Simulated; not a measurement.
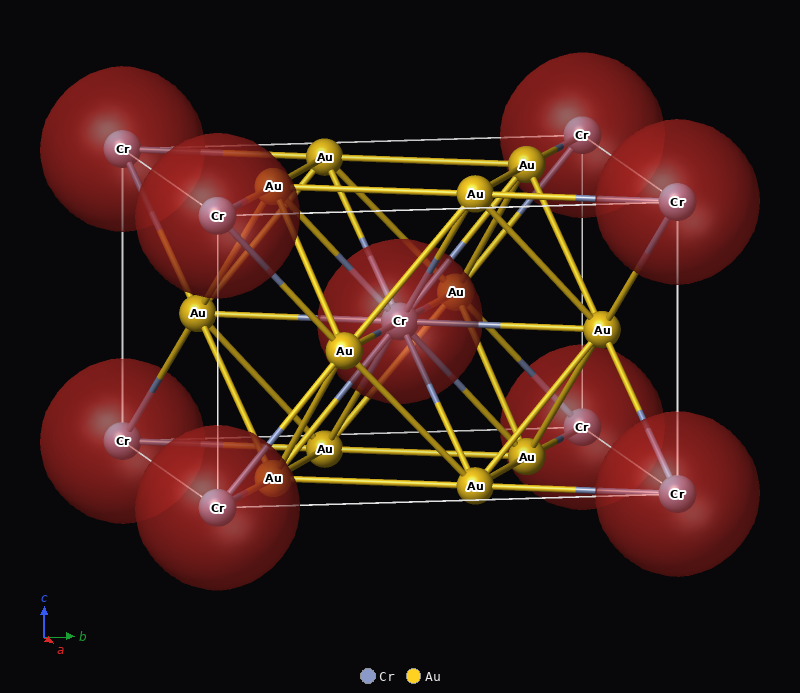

The picture shows: CrAu4. Isosurfaces of the spin density at +0.1 (red) and −0.1 e/Å³ (blue), seen slightly off an axis. Sticks mark near contacts.

Space group I4/m; a cell that goes back to a database of computed crystals (as listed there, or changed since), not necessarily the ambient phase; spin-polarised.

Method: DFT r2SCAN, scalar-relativistic, plane waves, PAW.

In a PAW calculation such maps are meaningful between the atoms, not at the nuclei.

Describe the spin distribution.

The largest spin moments sit on Cr: +3.8 μB (×2) in one cell of 10 atoms: parallel main moments, as the calculation's own cell holds one site of this kind. The cell of the calculation (5 atoms) carries 4.1 μB of net spin moment. Only one sign reaches the isovalue.

The r2SCAN single point behind this (5 atoms in its input) took 2.2 min (wall time) on 2 threads of virtual AMD Turin (Zen 5), with a peak memory of 1.5 GiB. The host was shared with other jobs. The program was a development build.
